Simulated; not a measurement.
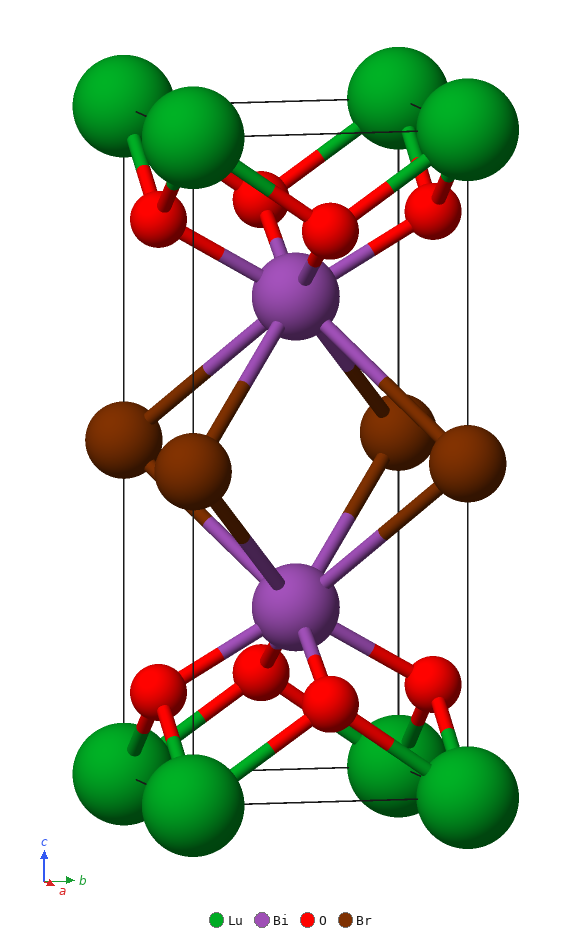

Shown here is a ball-and-stick view of the crystal, taken slightly off an axis. Thin lines show the conventional unit cell, with boundary atoms drawn in all their periodic places. Cell: a = 3.90 Å, b = 3.90 Å, c = 9.25 Å, α = 90.00°, β = 90.00°, γ = 90.00°.

Its origin is a structure as deposited in the Crystallography Open Database, scaled to 104.4 % of the listed volume. The atoms were relaxed in a fixed cell with the program, DFT, PAW plane waves, PBE.

> Give a description of the structure.

The formula is LuBi₂BrO₄. Its lattice is primitive tetragonal, its space group P4/mmm (No. 123). It has 8 atoms to the cell (1 Lu, 2 Bi, 1 Br, 4 O). The Lu atoms are each bonded to eight O in a cubic arrangement at about 2.4 Å. Every Bi atom has four O and four Br (about 2.2 Å to O, 3.5 Å to Br) as neighbours. Around each O lie two Lu and two Bi in a distorted tetrahedral arrangement (about 2.4 Å to Lu, 2.2 Å to Bi). The coordination shell of Br holds eight Bi in a cubic arrangement at about 3.5 Å. The bonds build a three-dimensional framework.

Electronic-structure method: DFT, PAW plane waves, PBE. Parameters: a plane-wave cutoff of 420 eV, an 8×8×4 mesh of k-points, Fermi-Dirac smearing of 0.015 eV, no spin polarisation.

> Is it conducting or gapped at this level?

A semiconductor at this level, with a gap of 1.35 eV on the k-mesh.

> State the Bader charges by element.

Lu +2.21 e; Bi +1.77 e; Br -0.70 e; O -1.26 e.

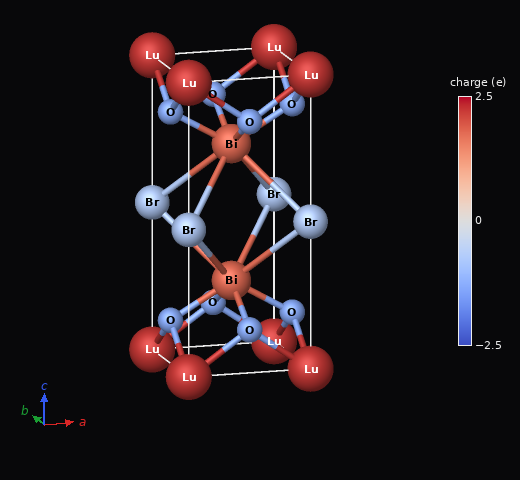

The atoms coloured by those charges. The run's cell of 8 atoms is drawn.

> Is this the optimised geometry for these settings?

No. The largest force is 0.01 eV/Å. The pressure is 0.0 GPa, close to zero. The stress isn't hydrostatic: its largest component is 0.7 GPa in size.

Time and hardware: the run behind this (8 atoms in its input) took 72 s (wall time) on 2 threads of Arm Neoverse V1, with a peak memory of 0.61 GiB. Launch command: `dft run input.yaml --threads 2 --pin off --max-ram 2560MiB --backend cpu --events-out ev --progress --plain --runs-dir out`. The host was shared, so the time is rough. The program was a development build.
